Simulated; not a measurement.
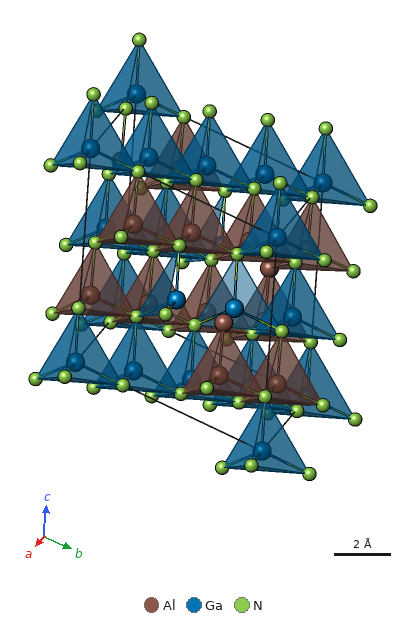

**Figure 1.** The structure as given in the input (polyhedral view of the cell of the calculation, seen slightly off an axis; polyhedra are completed across the faces of the cell). An atom can appear more than once, as a periodic image.

**Geometry relaxation of Al9Ga8N15 (part 1 of 3)**

System: Al9Ga8N15 (defect cell, 32 atoms in the cell).
Method: DFT PBE, scalar-relativistic, plane waves, PAW, no spin polarisation.

The structure derives from a Materials Project entry. It belongs to a series of runs on one base structure; here: Al on a N site (g), charge +0, atoms relaxed at the host's cell.

Log:
```
Engine: dft, aarch64-unknown-linux-gnu
Pseudopotentials: kind: paw
Pseudopotential: Al, paw, valence charge 3, recommended cutoff 420 eV (normal), Al.paw
Pseudopotential: Ga, paw, valence charge 13, recommended cutoff 420 eV (normal), Ga.paw
Pseudopotential: N, paw, valence charge 5, recommended cutoff 420 eV (normal), N.paw
Functional definition: PBE
  parameter kappa = 0.804
  parameter beta = 0.06672455060314922
  exchange = pbe_x(kappa = kappa, mu = beta*pi^2/3)
  correlation = pbe_c(beta = beta)
Crystal: 32 atoms, lattice volume = 358.407 Å³
Basis set: ecut = 420 eV, 6979 PW (Γ), exchange–correlation on 108×108×108 points (8 copies of the dense FFT grid, shifted against one another)
Bands: 135, of which v1, the nominal top of the filled ones, is band 103 counted from 1 (102 counted from 0)
Symmetry: 4 space group operations
Space group: Fmm2 (ITA 42), of the structure as read, at distance tolerance 7.1e-5 Å
k-points: 3 of 8 (time reversal used)
Non-local potential: Al, projectors of the file, l = 0: 2, l = 1: 2, l = 2: 1
Non-local potential: Ga, projectors of the file, l = 0: 2, l = 1: 2, l = 2: 3, l = 3: 1
Non-local potential: N, projectors of the file, l = 0: 2, l = 1: 2, l = 2: 1
PAW form: soft (Blöchl's): semilocal exchange-correlation on the pseudo side does not see the compensation charge
PAW one-centre angular grid: Al, 110 points (default); XC on 64 Gauss nodes
PAW one-centre angular grid: Ga, 590 points (default); XC on 64 Gauss nodes
PAW one-centre angular grid: N, 110 points (default); XC on 64 Gauss nodes
Initial density: superposition of atomic densities (neutral atoms: chi_scale 0, normalization atom), corrected by the library's trained network
Initial wavefunctions: pseudopotential atomic-orbital guess
Functional: x = pbe(κ = 0.804, μ = 0.2195149727645171), c = pbe(β = 0.06672455060314922)
SCF iter   1: F=—  HF=-40874.744891 eV  |F-HF|=—  |Δ(HF+E_count)|=         —  Δρ=8.56e-3  dr2=4.71e-1  ethr=1.77e-3  ⟨swp⟩=6.0  Hψ=1566  notcnv=0  defer=46
preconditioner: auto → Resta (q_TF=auto, 2.488 Å⁻¹)  ε∞=4.4  [insulator: Δε(μ)=0.055 eV  Ē_g=15.182 eV  σ=0.010 eV  W_gap=0.57  n_scr=86 (ndim 8)  ℏωp=28.2 eV  f_vac=0.000  D(μ)=71.14/eV (n_scr^D=1288)  ε∞_Penn≈4.4]
SCF iter   2: F=—  HF=-40874.694439 eV  |F-HF|=—  |Δ(HF+E_count)|=   5.05e-2  Δρ=4.16e-3  dr2=9.13e-2  ethr=2.28e-4  ⟨swp⟩=2.3  Hψ=491  notcnv=0  defer=79
SCF iter   3: F=—  HF=-40874.685245 eV  |F-HF|=—  |Δ(HF+E_count)|=   9.19e-3  Δρ=1.77e-3  dr2=2.15e-2  ethr=4.43e-5  ⟨swp⟩=2.0  Hψ=346  notcnv=0  defer=80
SCF iter   4: F=—  HF=-40874.680905 eV  |F-HF|=—  |Δ(HF+E_count)|=   4.34e-3  Δρ=6.98e-4  dr2=3.37e-3  ethr=1.04e-5  ⟨swp⟩=2.3  Hψ=610  notcnv=0  defer=80
SCF iter   5: F=—  HF=-40874.680242 eV  |F-HF|=—  |Δ(HF+E_count)|=   6.62e-4  Δρ=3.22e-4  dr2=4.39e-4  ethr=1.64e-6  ⟨swp⟩=2.0  Hψ=511  notcnv=0  defer=80
SCF iter   6: F=—  HF=-40874.680240 eV  |F-HF|=—  |Δ(HF+E_count)|=   2.74e-6  Δρ=3.22e-4  dr2=5.34e-4  ethr=2.13e-7  ⟨swp⟩=2.0  Hψ=463  notcnv=0  defer=80
SCF iter   7: F=—  HF=-40874.680203 eV  |F-HF|=—  |Δ(HF+E_count)|=   3.70e-5  Δρ=1.42e-4  dr2=1.08e-4  ethr=2.13e-7  ⟨swp⟩=2.0  Hψ=343  notcnv=0  defer=80
SCF iter   8: F=—  HF=-40874.680195 eV  |F-HF|=—  |Δ(HF+E_count)|=   7.96e-6  Δρ=7.71e-5  dr2=3.51e-5  ethr=5.24e-8  ⟨swp⟩=1.7  Hψ=327  notcnv=0  defer=80
SCF iter   9: F=-40874.680191 eV  HF=-40874.680192 eV  |F-HF|=1.25e-6  |Δ(HF+E_count)|=   2.28e-6  Δρ=1.71e-5  dr2=1.66e-6  ethr=7.58e-9  ⟨swp⟩=19.3  Hψ=3515  notcnv=0
SCF 1 converged in 9 iterations: F = -40874.680191 eV  dr2 = 1.66e-6
  greatest PAW one-centre occupation: 0.995 electrons in one spin orbital (limit 2), on the Ga atom at site 13 (counted from 0), in its partial waves of l = 2
relax step   1: F+E_penalty+E_count = -40874.68019111 eV  Δ(F+E_penalty+E_count) = +0.000e0 eV  max|allowed force component| = 8.921e0 eV/Å  Δτ_max = 0.0000 Å  (9 SCF iters, dr2 threshold 1.56e-5 eV, accepted)
Initial density: handed on by an earlier stage of this run
Initial wavefunctions: those handed on with the density
iter 1 solved again at ethr=4.42e-4 eV; its pass at ethr=3.10e-3 eV (dr2=9.10e-1 eV) is discarded
SCF iter   1: F=—  HF=-40879.696641 eV  |F-HF|=—  |Δ(HF+E_count)|=         —  Δρ=1.54e-2  dr2=9.13e-1  ethr=4.42e-4  ⟨swp⟩=1.0  Hψ=1569  notcnv=0  defer=67
preconditioner: auto → Resta (q_TF=auto, 2.488 Å⁻¹)  ε∞=4.4  [insulator: Δε(μ)=0.020 eV  Ē_g=15.313 eV  σ=0.010 eV  W_gap=0.52  n_scr=86 (ndim 8)  ℏωp=28.2 eV  f_vac=0.000  D(μ)=64.41/eV (n_scr^D=1116)  ε∞_Penn≈4.4]
SCF iter   2: F=—  HF=-40879.563856 eV  |F-HF|=—  |Δ(HF+E_count)|=   1.33e-1  Δρ=9.88e-3  dr2=4.05e-1  ethr=4.42e-4  ⟨swp⟩=2.0  Hψ=623  notcnv=0  defer=67
SCF iter   3: F=—  HF=-40879.523478 eV  |F-HF|=—  |Δ(HF+E_count)|=   4.04e-2  Δρ=6.84e-3  dr2=2.87e-1  ethr=1.97e-4  ⟨swp⟩=2.0  Hψ=622  notcnv=0  defer=71
SCF iter   4: F=—  HF=-40879.507007 eV  |F-HF|=—  |Δ(HF+E_count)|=   1.65e-2  Δρ=1.49e-3  dr2=1.10e-2  ethr=1.39e-4  ⟨swp⟩=2.0  Hψ=373  notcnv=0  defer=71
SCF iter   5: F=—  HF=-40879.506506 eV  |F-HF|=—  |Δ(HF+E_count)|=   5.01e-4  Δρ=7.03e-4  dr2=2.53e-3  ethr=5.33e-6  ⟨swp⟩=2.3  Hψ=662  notcnv=0  defer=72
SCF iter   6: F=—  HF=-40879.506103 eV  |F-HF|=—  |Δ(HF+E_count)|=   4.03e-4  Δρ=1.42e-4  dr2=9.68e-5  ethr=1.23e-6  ⟨swp⟩=2.0  Hψ=597  notcnv=0  defer=72
SCF iter   7: F=-40879.506069 eV  HF=-40879.506085 eV  |F-HF|=1.63e-5  |Δ(HF+E_count)|=   1.78e-5  Δρ=8.02e-5  dr2=2.64e-5  ethr=4.70e-8  ⟨swp⟩=18.3  Hψ=3983  notcnv=0
SCF 2 converged in 7 iterations: F = -40879.506069 eV  dr2 = 2.64e-5
[... from here on the iterations of each SCF are left out, up to the last one ...]
relax step   2: F+E_penalty+E_count = -40879.50606885 eV  Δ(F+E_penalty+E_count) = -4.826e0 eV  max|allowed force component| = 3.146e0 eV/Å  Δτ_max = 0.1992 Å  (7 SCF iters, dr2 threshold 1.00e-4 eV, accepted)
preconditioner: auto → Resta (q_TF=auto, 2.488 Å⁻¹)  ε∞=4.4  [insulator: Δε(μ)=0.123 eV  Ē_g=15.289 eV  σ=0.010 eV  W_gap=1.00  n_scr=86 (ndim 8)  ℏωp=28.2 eV  f_vac=0.000  D(μ)=0.00/eV (n_scr^D=0)  ε∞_Penn≈4.4]
SCF 3 converged in 10 iterations: F = -40880.776723 eV  dr2 = 1.18e-5
relax step   3: F+E_penalty+E_count = -40880.77672341 eV  Δ(F+E_penalty+E_count) = -1.271e0 eV  max|allowed force component| = 4.040e-1 eV/Å  Δτ_max = 0.2000 Å  (10 SCF iters, dr2 threshold 1.00e-4 eV, accepted)
preconditioner: auto → Resta (q_TF=auto, 2.488 Å⁻¹)  ε∞=4.4  [insulator: Δε(μ)=0.374 eV  Ē_g=15.171 eV  σ=0.010 eV  W_gap=1.00  n_scr=86 (ndim 8)  ℏωp=28.2 eV  f_vac=0.000  D(μ)=0.00/eV (n_scr^D=0)  ε∞_Penn≈4.4]
SCF 4 converged in 6 iterations: F = -40880.576257 eV  dr2 = 8.44e-6
relax step   4: F+E_penalty+E_count = -40880.57625717 eV  Δ(F+E_penalty+E_count) = +2.005e-1 eV  max|allowed force component| = 1.222e0 eV/Å  Δτ_max = 0.1613 Å  (6 SCF iters, dr2 threshold 1.02e-5 eV, rejected (line search))
preconditioner: auto → Resta (q_TF=auto, 2.488 Å⁻¹)  ε∞=4.4  [insulator: Δε(μ)=0.018 eV  Ē_g=15.163 eV  σ=0.010 eV  W_gap=0.56  n_scr=86 (ndim 8)  ℏωp=28.2 eV  f_vac=0.000  D(μ)=74.90/eV (n_scr^D=1432)  ε∞_Penn≈4.4]
SCF 5 converged in 9 iterations: F = -40880.906707 eV  dr2 = 2.18e-8
relax step   5: F+E_penalty+E_count = -40880.90670715 eV  Δ(F+E_penalty+E_count) = -1.300e-1 eV  max|allowed force component| = 3.829e-1 eV/Å  Δτ_max = 0.0780 Å  (9 SCF iters, accepted)
preconditioner: auto → Resta (q_TF=auto, 2.488 Å⁻¹)  ε∞=4.4  [insulator: Δε(μ)=0.288 eV  Ē_g=15.170 eV  σ=0.010 eV  W_gap=1.00  n_scr=86 (ndim 8)  ℏωp=28.2 eV  f_vac=0.000  D(μ)=0.00/eV (n_scr^D=0)  ε∞_Penn≈4.4]
SCF 6 converged in 6 iterations: F = -40880.887227 eV  dr2 = 1.79e-6
relax step   6: F+E_penalty+E_count = -40880.88722709 eV  Δ(F+E_penalty+E_count) = +1.948e-2 eV  max|allowed force component| = 4.144e-1 eV/Å  Δτ_max = 0.0950 Å  (6 SCF iters, dr2 threshold 9.16e-6 eV, rejected (line search))
preconditioner: auto → Resta (q_TF=auto, 2.488 Å⁻¹)  ε∞=4.4  [insulator: Δε(μ)=0.089 eV  Ē_g=15.172 eV  σ=0.010 eV  W_gap=1.00  n_scr=86 (ndim 8)  ℏωp=28.2 eV  f_vac=0.000  D(μ)=0.00/eV (n_scr^D=0)  ε∞_Penn≈4.4]
SCF 7 converged in 7 iterations: F = -40880.934548 eV  dr2 = 5.12e-8
relax step   7: F+E_penalty+E_count = -40880.93454831 eV  Δ(F+E_penalty+E_count) = -2.784e-2 eV  max|allowed force component| = 1.919e-1 eV/Å  Δτ_max = 0.0430 Å  (7 SCF iters, accepted)
preconditioner: auto → Resta (q_TF=auto, 2.488 Å⁻¹)  ε∞=4.4  [insulator: Δε(μ)=0.135 eV  Ē_g=15.169 eV  σ=0.010 eV  W_gap=1.00  n_scr=86 (ndim 8)  ℏωp=28.2 eV  f_vac=0.000  D(μ)=0.00/eV (n_scr^D=0)  ε∞_Penn≈4.4]
SCF 8 converged in 6 iterations: F = -40880.936393 eV  dr2 = 1.03e-8
relax step   8: F+E_penalty+E_count = -40880.93639341 eV  Δ(F+E_penalty+E_count) = -1.845e-3 eV  max|allowed force component| = 9.373e-2 eV/Å  Δτ_max = 0.0112 Å  (6 SCF iters, dr2 threshold 9.26e-6 eV, accepted)
preconditioner: auto → Resta (q_TF=auto, 2.488 Å⁻¹)  ε∞=4.4  [insulator: Δε(μ)=0.132 eV  Ē_g=15.171 eV  σ=0.010 eV  W_gap=1.00  n_scr=86 (ndim 8)  ℏωp=28.2 eV  f_vac=0.000  D(μ)=0.00/eV (n_scr^D=0)  ε∞_Penn≈4.4]
SCF 9 converged in 6 iterations: F = -40880.936706 eV  dr2 = 4.07e-8
relax step   9: F+E_penalty+E_count = -40880.93670605 eV  Δ(F+E_penalty+E_count) = -3.126e-4 eV  max|allowed force component| = 6.943e-2 eV/Å  Δτ_max = 0.0178 Å  (6 SCF iters, dr2 threshold 2.09e-6 eV, accepted)
preconditioner: auto → Resta (q_TF=auto, 2.488 Å⁻¹)  ε∞=4.4  [insulator: Δε(μ)=0.137 eV  Ē_g=15.168 eV  σ=0.010 eV  W_gap=1.00  n_scr=86 (ndim 8)  ℏωp=28.2 eV  f_vac=0.000  D(μ)=0.00/eV (n_scr^D=0)  ε∞_Penn≈4.4]
SCF 10 converged in 6 iterations: F = -40880.937335 eV  dr2 = 3.06e-9
relax step  10: F+E_penalty+E_count = -40880.93733550 eV  Δ(F+E_penalty+E_count) = -6.294e-4 eV  max|allowed force component| = 1.137e-2 eV/Å  Δτ_max = 0.0037 Å  (6 SCF iters, dr2 threshold 1.15e-6 eV, accepted)
iter 1 solved again at ethr=1.67e-12 eV; its pass at ethr=3.10e-3 eV (dr2=3.45e-9 eV) is discarded
SCF iter   1: F=—  HF=-40880.937346 eV  |F-HF|=—  |Δ(HF+E_count)|=         —  Δρ=9.90e-7  dr2=3.54e-9  ethr=1.67e-12  ⟨swp⟩=2.0  Hψ=1090  notcnv=0
preconditioner: auto → Resta (q_TF=auto, 2.488 Å⁻¹)  ε∞=4.4  [insulator: Δε(μ)=0.134 eV  Ē_g=15.168 eV  σ=0.010 eV  W_gap=1.00  n_scr=86 (ndim 8)  ℏωp=28.2 eV  f_vac=0.000  D(μ)=0.00/eV (n_scr^D=0)  ε∞_Penn≈4.4]
iter 2 did not close the SCF: its close was put off for the readings that it lacked (scf_convergence_deferred on its scf_iter line)
SCF iter   2: F=-40880.937335 eV  HF=-40880.937335 eV  |F-HF|=4.00e-10  |Δ(HF+E_count)|=   1.07e-5  Δρ=5.93e-7  dr2=1.38e-9  ethr=1.67e-12  ⟨swp⟩=2.0  Hψ=630  notcnv=0
iter 3 did not close the SCF: its close was put off for the readings that it lacked (scf_convergence_deferred on its scf_iter line)
SCF iter   3: F=-40880.937335 eV  HF=-40880.937335 eV  |F-HF|=5.82e-11  |Δ(HF+E_count)|=  5.09e-10  Δρ=3.02e-7  dr2=3.78e-10  ethr=1.00e-12  ⟨swp⟩=3.0  Hψ=598  notcnv=0
iter 4 did not close the SCF: its close was put off for the readings that it lacked (scf_convergence_deferred on its scf_iter line)
SCF iter   4: F=-40880.937335 eV  HF=-40880.937335 eV  |F-HF|=2.91e-11  |Δ(HF+E_count)|=  1.46e-10  Δρ=1.02e-7  dr2=2.45e-11  ethr=1.00e-12  ⟨swp⟩=2.0  Hψ=325  notcnv=0
iter 5 did not close the SCF: its close was put off for the readings that it lacked (scf_convergence_deferred on its scf_iter line)
SCF iter   5: F=-40880.937335 eV  HF=-40880.937335 eV  |F-HF|=7.28e-12  |Δ(HF+E_count)|=    0.00e0  Δρ=4.10e-8  dr2=4.64e-12  ethr=1.00e-12  ⟨swp⟩=1.0  Hψ=321  notcnv=0
SCF iter   6: F=-40880.937335 eV  HF=-40880.937335 eV  |F-HF|=7.28e-12  |Δ(HF+E_count)|=  7.28e-12  Δρ=1.61e-8  dr2=6.96e-13  ethr=1.00e-12  ⟨swp⟩=4.0  Hψ=1384  notcnv=0
SCF 11 converged in 6 iterations: F = -40880.937335 eV  dr2 = 6.96e-13
relax step  11: F+E_penalty+E_count = -40880.93733550 eV  Δ(F+E_penalty+E_count) = -9.895e-10 eV  max|allowed force component| = 1.139e-2 eV/Å  Δτ_max = 0.0000 Å  (6 SCF iters, accepted)
```

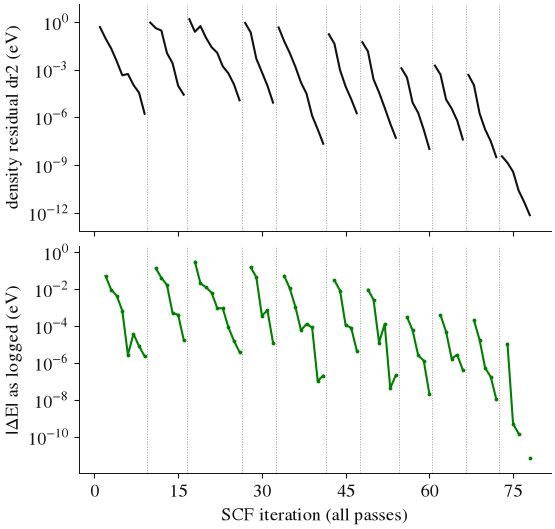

**Figure 2.** Convergence of the self-consistent field: density residual dr2 and size of the energy change against the SCF iteration. The dotted lines part the SCF passes of the relaxation: geometry steps, rejected trials and re-solves on a re-selected basis. The 11 passes take 6 to 10 iterations each, 78 in all.

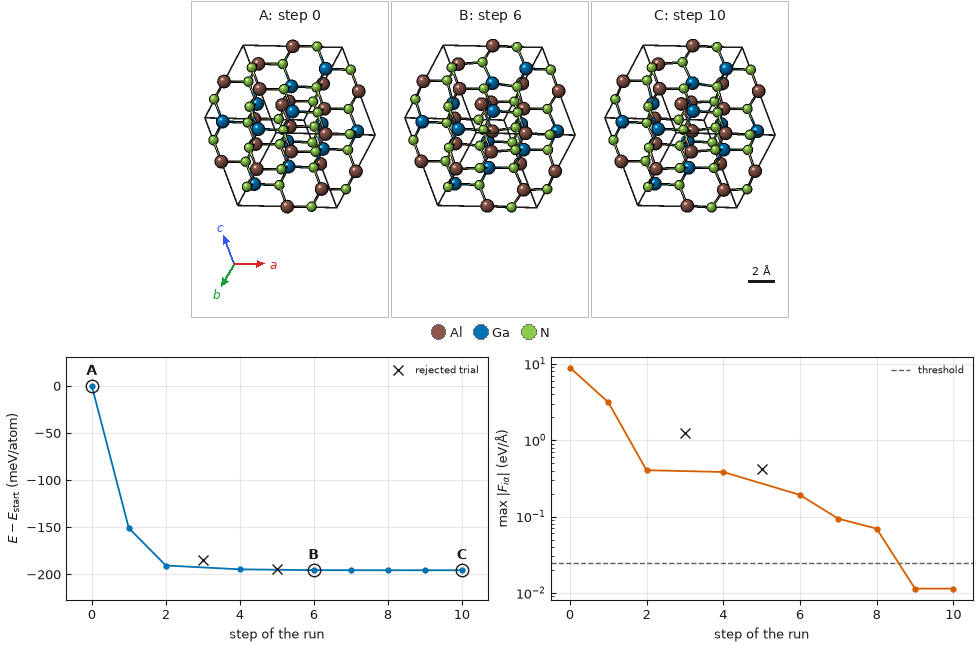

**Figure 3.** Frames of the relaxation (ball-and-stick view of the cell of the calculation (origin shifted), seen at an oblique angle) above the curves, on which the letters mark them (the first geometry is step 0 here and step 1 in the log).

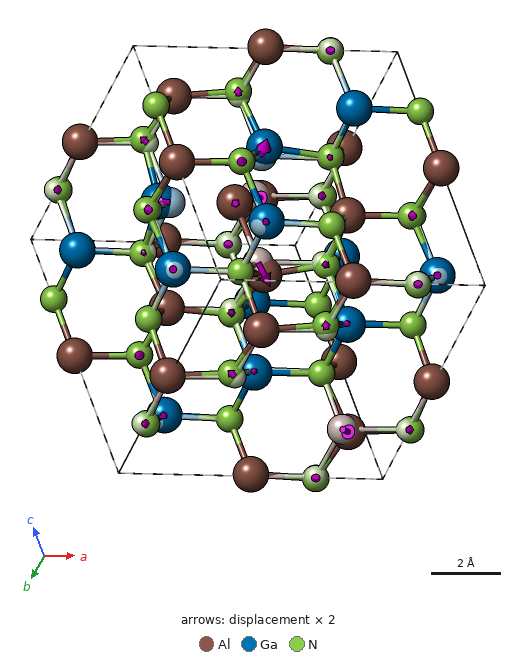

**Figure 4.** Start (faint) and end (solid) with the displacements as pink arrows, magnified 2 times (ball-and-stick view of the cell of the calculation (origin shifted), seen at an oblique angle). After 10 geometry steps the energy has fallen by 196 meV per atom. The largest force component goes from 8.9 to 0.011 eV/Å. The line search rejected the trial steps at points 3, 5 (counted from 0) and went back. The largest moves, 0.40 Å, are those of Al1 and Al2. Largest moves by element: Al 0.40 Å, Ga 0.33 Å, N 0.14 Å. The cell stays as it was. Distances before and after: Al1–Al17 1.908 → 2.365 Å, Al1–N25 1.908 → 1.847 Å, Ga10–N21 1.968 → 1.916 Å, Al7–N18 1.908 → 1.955 Å. Among the angles that change: Al17–Al1–N24 112.3° → 93.6°, N25–Al1–N27 112.3° → 125.5°, Al1–Al17–Al2 112.3° → 100.0°. (Atoms are counted from 1 in the order of the input.)

```
SCF converged after 6 iterations
Free energy (F): -40880.937335 eV
Harris-Foulkes:  -40880.937335 eV  (|F-HF|=7.28e-12)
Internal energy: -40880.937335 eV  (E = F + TS)
E sigma→0 (E₀):  -40880.937335 eV
Fermi energy:    10.437653 eV
--- Per-component energies (eV) ---
  E_band       = 5.240934
  E_kinetic    = 3150.855250
  E_local      = -20063.467563  (includes V_loc(G=0)·N_el)
  E_nonlocal   = 4203.584872
  E_hartree    = 9132.000250
  E_xc         = -1827.914373
  E_vxc        = -1893.163366  (∫ρ·V_xc dr)
  E_paw        = -22057.127903  (= ΣΔE_a)
  E_vpaw       = -3656.569681  (= ΣTr[D̂ρ^β])
  E_aug_tail   = 0.000913  (compensation charges beyond the density's cutoff)
  E_ewald      = -13418.868782
  E_smearing   = -0.000000  (= −TS)
  E_closure    = -0.000000  (closes the sum)
  Σ components = -40880.937335   (vs F -40880.937335, Δ=0.00e0)
```

Run time: a run of the PBE relaxation behind this (32 atoms in its input) took 91 s (wall time) on 4 threads of Arm Neoverse V1, with a peak memory of 0.91 GiB. Launch command: `dft run input.yaml --threads 4 --pin off --max-ram 6144MiB --backend cpu --events-out ev --progress --plain --runs-dir out`. The machine was shared, and the program was a development build.
